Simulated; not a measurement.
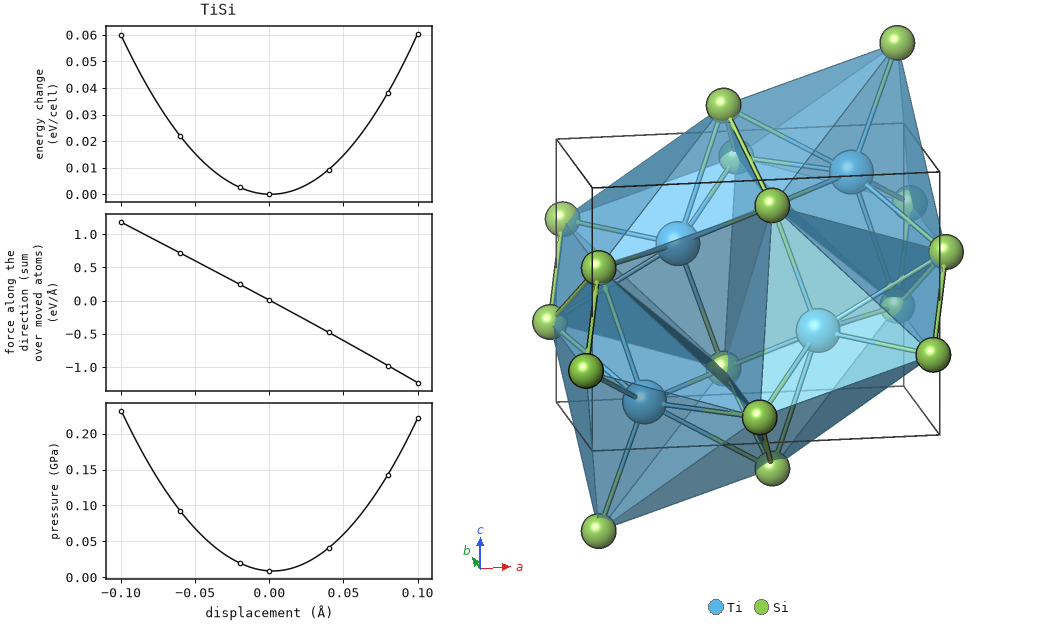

The picture above shows the energy change, force along the direction (sum over moved atoms) and pressure against displacement for TiSi, space group Pnma (No. 62). The cell is drawn beside the plot.

Starting cell:
```yaml
crystal:
  lattice:
    - [6.45181, 0.00000, 0.00000]
    - [0.00000, 3.62244, 0.00000]
    - [0.00000, 0.00000, 4.96380]
  atoms:
    - { symbol: Ti, position: [0.67611, 0.25000, 0.37059] }
    - { symbol: Ti, position: [0.32389, 0.75000, 0.62941] }
    - { symbol: Ti, position: [0.82389, 0.75000, 0.87059] }
    - { symbol: Ti, position: [0.17611, 0.25000, 0.12941] }
    - { symbol: Si, position: [0.54412, 0.25000, 0.85363] }
    - { symbol: Si, position: [0.45588, 0.75000, 0.14637] }
    - { symbol: Si, position: [0.95588, 0.75000, 0.35363] }
    - { symbol: Si, position: [0.04412, 0.25000, 0.64637] }
```

Calculation: one atom of a crystal moved along a line, all else fixed, by plane-wave density functional theory with PAW datasets, free energies less that of the undisturbed cell, pressure positive in compression; scalar-relativistic. Level: PBEsol, no spin polarisation.

wave cutoff 420 eV; k mesh 6×12×8; occupations Gaussian; smearing width 0.15 eV; k shift (0, 0, 0) (mesh steps); start relaxed; moved atom 1; direction (0, 0, 1) (Cartesian unit vector).

### Is the starting structure at a minimum along this coordinate?

Yes: the energy rises on both sides of the starting structure, which is therefore a minimum along this path.

### How does the force along the direction (sum over moved atoms) vary with displacement?

It falls from 1.18 eV/Å at displacement −0.10 Å to −1.23 eV/Å at 0.10 Å, and changes sign near 0.00 Å.

The computed values:

```tsv
displacement (Å)	energy change (eV/cell)	force along the direction (sum over moved atoms) (eV/Å)	pressure (GPa)
-0.10	0.0598	1.18	0.232
-0.06	0.0218	0.72	0.092
-0.02	0.0026	0.25	0.020
0.00	0.0000	0.01	0.009
0.04	0.0093	-0.48	0.041
0.08	0.0383	-0.98	0.143
0.10	0.0604	-1.23	0.221
```

Timing: 7 of the runs behind this (PBEsol single point; inputs of 8 atoms) took 21 to 73 s of wall time each (median 73 s), on 2 threads of Arm Neoverse N1 or Intel Xeon Platinum 8259CL (Skylake/Cascade Lake). Launch command: `dft run input.yaml --threads 2 --pin off --max-ram 5120MiB --backend cpu --events-out ev --progress --plain --runs-dir out`. The hosts were shared with other jobs. The program was a development build.
